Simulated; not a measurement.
Input file:

```
crystal:
  lattice:
    - [-7.406249828, 0.0, -6.8276762004]
    - [3.703124914, 6.4140004978, -6.8276762004]
    - [3.703124914, -6.4140004978, -6.8276762004]
  atoms:
    - { symbol: Ir, position: [0.8404908717, 0.3371017752, 0.8395069598], spin: 2.0 }
    - { symbol: Sn, position: [0.5002265019, 0.9997897386, 0.5003029864] }
    - { symbol: Sn, position: [0.6655687254, 0.1675761632, 0.1668600947] }
    - { symbol: Sn, position: [0.1667213498, 0.1650441805, 0.6680545626] }
    - { symbol: Sn, position: [0.6680225029, 0.6663686718, 0.6657151535] }
    - { symbol: Sn, position: [0.3329294496, 0.3332436267, 0.334740061] }
    - { symbol: Sn, position: [0.0012625444, -0.0002105805, -0.000966701] }
    - { symbol: Sn, position: [0.8337422493, 0.8342818373, 0.3331150439] }
    - { symbol: Sn, position: [0.5001421749, 0.4984021437, 0.0012814206] }
    - { symbol: Sn, position: [0.3347164029, 0.8325551933, 0.8338202016] }
    - { symbol: Sn, position: [0.9988612475, 0.5007681615, 0.5002384289] }
    - { symbol: Sn, position: [0.1666697208, 0.6662521254, 0.1667591857] }
    - { symbol: S, position: [0.7655816737, 0.4208115713, 0.6199817209] }
    - { symbol: S, position: [0.4282137544, 0.0947086236, 0.2606081663] }
    - { symbol: S, position: [0.6192628576, 0.2688443087, 0.9215969449] }
    - { symbol: S, position: [0.0958383831, 0.2609043199, 0.4268232392] }
    - { symbol: S, position: [0.5952124852, 0.7601238078, 0.4283264612] }
    - { symbol: S, position: [0.2619746947, 0.4268670726, 0.0943684242] }
    - { symbol: S, position: [0.920426325, 0.1159360477, 0.7665698973] }
    - { symbol: S, position: [0.761427436, 0.9263819626, 0.0960065218] }
    - { symbol: S, position: [0.4267776129, 0.5954928346, 0.761444854] }
    - { symbol: S, position: [0.2605644861, 0.9277063905, 0.5952622021] }
    - { symbol: S, position: [0.9272904313, 0.5939201256, 0.2620929001] }
    - { symbol: S, position: [0.0943088047, 0.7616394573, 0.927407591] }
    - { symbol: S, position: [0.404301183, 0.2382827055, 0.5739730821] }
    - { symbol: S, position: [0.0726027928, 0.9063210522, 0.2375132213] }
    - { symbol: S, position: [0.2427392437, 0.0695216389, 0.9064415854] }
    - { symbol: S, position: [0.7387385886, 0.0735127808, 0.4044754595] }
    - { symbol: S, position: [0.2373336034, 0.5720809099, 0.4068328351] }
    - { symbol: S, position: [0.9014663122, 0.2446143566, 0.0556244614] }
    - { symbol: S, position: [0.5739225011, 0.9039795976, 0.7388404584] }
    - { symbol: S, position: [0.4067615202, 0.7368786307, 0.0726584779] }
    - { symbol: S, position: [0.0562274621, 0.4016867743, 0.7473194209] }
    - { symbol: S, position: [0.9064255267, 0.7422721002, 0.5700816653] }
    - { symbol: S, position: [0.5698736514, 0.4059124652, 0.2428109789] }
    - { symbol: S, position: [0.7474108521, 0.5541819437, 0.9017898825] }
  host:
    lattice:
      - [3.703124914, 0.0, 0.0]
      - [-1.851562457, 3.2070002489, 0.0]
      - [0.0, 0.0, 6.8276762004]
    atoms:
      - { symbol: Sn, position: [0.0, 0.0, 0.0] }
      - { symbol: S, position: [0.3333333333, 0.6666666667, 0.2164499868] }
      - { symbol: S, position: [0.6666666667, 0.3333333333, 0.7835500132] }
total_charge: -1
basis:
  ecutwfc: 420
  xc_grid: 2
kpoints:
  mp_grid: { grid: [2, 2, 2], shift: [0.5, 0.5, 0.5] }
hamiltonian:
  xc: pbe
scf:
  occupations: { method: gaussian, width: 0.01 }
output:
  forces: true
  stress: false
  eigenvalues: true
  populations: true
  charged_corrections:
    defect_position: [0.83333333, 0.33333333, 0.83333333]
    epsilon: [[16.6789, 0.0, 0.0], [0.0, 16.6789, 0.0], [0.0, 0.0, 3.6595]]
  write_density: true
  write_potential: true
  elf: true
  volumetric_format: npy
magnetization:
  spin_polarized: true
relax:
  adjacent_minimum: "off"
  f_tol: 0.025
  max_steps: 45
```

Run with:

```sh
dft run input.yaml --threads 4 --pin off --max-ram 10240MiB --backend cpu --events-out ev --progress --plain --runs-dir out
```

The fields are those of the run's last geometry, not of the input's.

The program warned that a starting moment wasn't kept; spin-polarised, but the moments vanished.

These are results of an electronic-structure code, DFT PBE, scalar-relativistic, plane waves, PAW, not measurements.

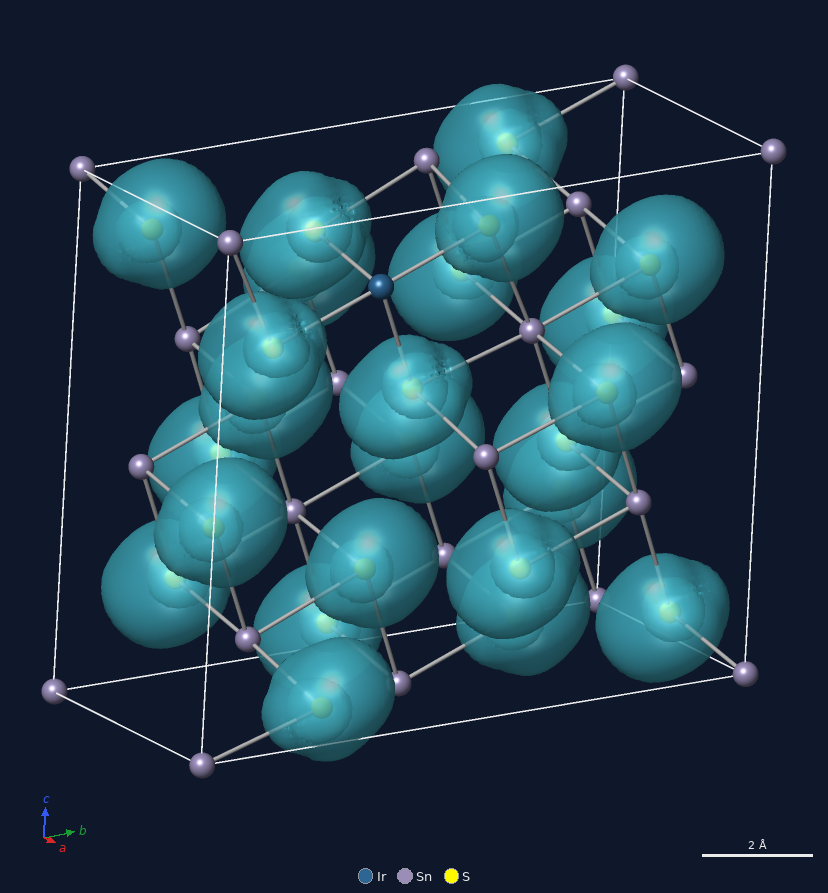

Sn11IrS24 (cell charge −1, with a compensating background) (cell with a defect). Isosurface of the electron localisation function at 0.75 (cyan), seen slightly off an axis. Only the valence region is drawn (cores and ρ < 0.01 e/Å³ removed). Sticks mark near contacts.

> What do the ELF domains correspond to?

The ELF exceeds this value in 24 regions wrapped around S (the valence shell of each), counted in one cell of 36 atoms. Regions shared between cells count once. Along the contacts the grid gives the following. Ir–S (2.39 Å): the ELF peaks at about 0.85 in the valence shell of S, 0.8 Å from its nucleus, and is about 0.45 at the midpoint. Sn–S (2.57 Å): the ELF peaks at about 0.85 in the valence shell of S, 0.8 Å from its nucleus, and is about 0.55 at the midpoint.

> Does the calculation give a band gap?

It is gapped, with a Kohn–Sham gap of 1.4 eV on the k-point mesh, an upper bound to the gap of this method.

Timing: the PBE relaxation behind this (36 atoms in its input) took 9.9 min (wall time) on 4 threads of Arm Neoverse V1, with a peak memory of 4 GiB. The machine was shared with other jobs. The program was a development build.
